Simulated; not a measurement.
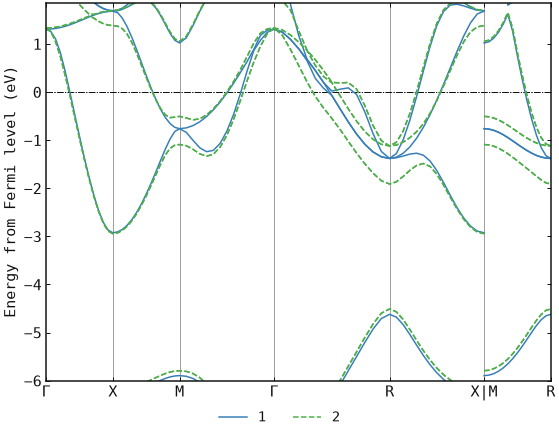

Band structures of CsCl-type SrTl, space group Pm-3m, 2 atoms in the cell (cubic a = 4.032 Å), by two methods on the same cell. Each is counted from its own Fermi level.

**Which curve is which? The methods: PBEsol+SOC, PBEsol.**

1 is PBEsol; 2 is PBEsol+SOC. PBEsol gives a metal and PBEsol+SOC gives a metal. Spin-orbit coupling splits levels that are degenerate without it.

Settings. PBEsol: built-in PAW, no spin polarisation, no spin-orbit coupling, 7×7×7 k mesh, 420 eV cutoff, Fermi-Dirac smearing of 0.05 eV. PBEsol+SOC: built-in PAW, spin-orbit coupling, no magnetisation, 7×7×7 k mesh, 420 eV cutoff, Fermi-Dirac smearing of 0.05 eV.

Bands are joined in order of energy. The PAW data sets were made with another functional.

Run times: of two timed runs behind this (inputs of 2 atoms), the shorter took 3.2 s of wall time and the longer 19 s, on 2 threads of Arm Neoverse V1 or Intel Xeon at 2.7 GHz. The hosts were shared, and the program was a development build.
